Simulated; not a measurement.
Consider Al3GaN4.

Input

```
crystal:
  lattice:
    - [0.0, -4.4069948432, 0.0]
    - [0.0, 0.0, -4.4069948432]
    - [8.8139896863, 0.0, 0.0]
  atoms:
    - { symbol: Al, position: [0.5, 1.0, 0.25] }
    - { symbol: Al, position: [0.5, 1.0, 0.75] }
    - { symbol: Al, position: [0.0, 0.5, 0.25] }
    - { symbol: Al, position: [0.0, 0.5, 0.75] }
    - { symbol: Al, position: [0.5, 0.5, 0.5] }
    - { symbol: Al, position: [0.5, 0.5, 0.0] }
    - { symbol: Ga, position: [0.0, 1.0, 0.5] }
    - { symbol: Ga, position: [0.0, 1.0, 0.0] }
    - { symbol: "N", position: [0.2552922824, 0.7447077176, 0.3723538588] }
    - { symbol: "N", position: [0.2552922824, 0.7447077176, 0.8723538588] }
    - { symbol: "N", position: [0.7447077176, 0.2552922824, 0.3723538588] }
    - { symbol: "N", position: [0.7447077176, 0.2552922824, 0.8723538588] }
    - { symbol: "N", position: [0.2552922824, 0.2552922824, 0.1276461412] }
    - { symbol: "N", position: [0.2552922824, 0.2552922824, 0.6276461412] }
    - { symbol: "N", position: [0.7447077176, 0.7447077176, 0.1276461412] }
    - { symbol: "N", position: [0.7447077176, 0.7447077176, 0.6276461412] }
basis:
  ecutwfc: 420
kpoints:
  mp_grid: { grid: [5, 5, 3] }
hamiltonian:
  xc: pbesol
scf:
  occupations: { method: gaussian, width: 0.05 }
output:
  forces: true
  stress: true
  eigenvalues: true
  write_density: true
  write_potential: true
  elf: true
  volumetric_format: npy
```

Command:

```sh
dft run input.yaml --threads 2 --pin off --max-ram 5120MiB --backend cpu --events-out ev --progress --plain --runs-dir out
```

Space group P-43m; a cell that goes back to a database of computed crystals (as listed there, or changed since), not necessarily the ambient phase.

The calculation used an electronic-structure code, DFT PBEsol, scalar-relativistic, plane waves, PAW.

What can the converged valence pseudo-density and electron localisation function tell about the bonding?

Al–N (1.90 Å): ρ is about 0.68 e/Å³ halfway; the ELF peaks at about 0.90 between the atoms; a shared but strongly polarised pair.
Ga–N (1.95 Å): ρ is about 0.74 e/Å³ halfway; the ELF peaks at about 0.80 in the valence shell of N, 0.7 Å from its nucleus, and is about 0.45 at the midpoint.

Does the calculation give a band gap?

It is gapped, with a Kohn–Sham gap of 3.3 eV on the k-point mesh (the band edges may lie off the mesh, which would make the gap smaller).

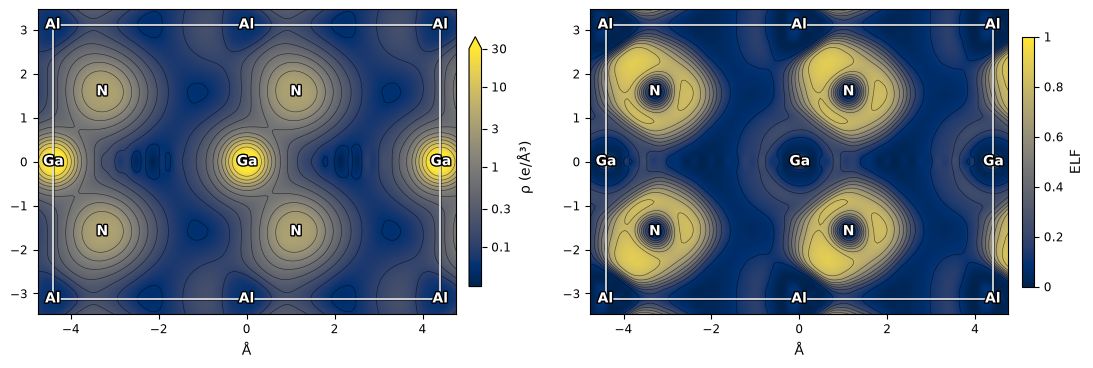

Computed valence pseudo-density and electron localisation function on the (11̄0) plane of the calculation cell, in this order. 

The density is the valence pseudo-density of a PAW calculation; it isn't the true density close to the nuclei.

The PBEsol single point behind this (16 atoms in its input) took 9.1 s (wall time) on 2 threads of Intel Xeon Platinum 8259CL (Skylake/Cascade Lake), with a peak memory of 0.52 GiB. The host was shared, so the time is rough. The program was a development build.
